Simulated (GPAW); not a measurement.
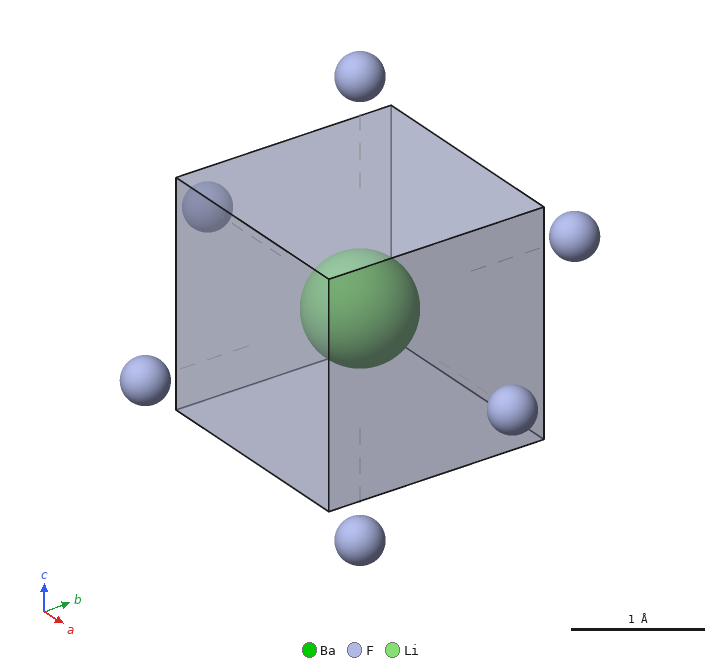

The polyhedron is the computed Voronoi (Dirichlet) cell of the central atom: each face lies in the plane that bisects the line to a neighbour. Central atom: Li (1b) in BaLiF3; faces take the colour of the neighbour behind them. Source: a cell listed in the Materials Project, as set up for an electronic-structure calculation.

BaLiF3, space group Pm-3m (No. 221), a = 3.989 Å, b = 3.989 Å, c = 3.989 Å, α = 90.00°, β = 90.00°, γ = 90.00°

```
site  Wyckoff       x       y       z
  Ba       1a  0.0000  0.0000  0.0000
   F       3c  0.5000  0.0000  0.5000
  Li       1b  0.5000  0.5000  0.5000
```

> What is the volume of this Voronoi cell?

7.9 Å³, against a mean of 12.7 Å³ per atom in this structure.

> Give the Voronoi index ⟨n3,n4,n5,n6,…⟩ (numbers of faces with 3, 4, 5, 6 … edges).

6 faces, index ⟨0,6,0,0⟩: a cube.

Timing: the PBE single point behind this (5 atoms in its input) took 85 s of wall time on one thread of AMD EPYC (Zen 3). The host was shared with other jobs, which can slow a run.
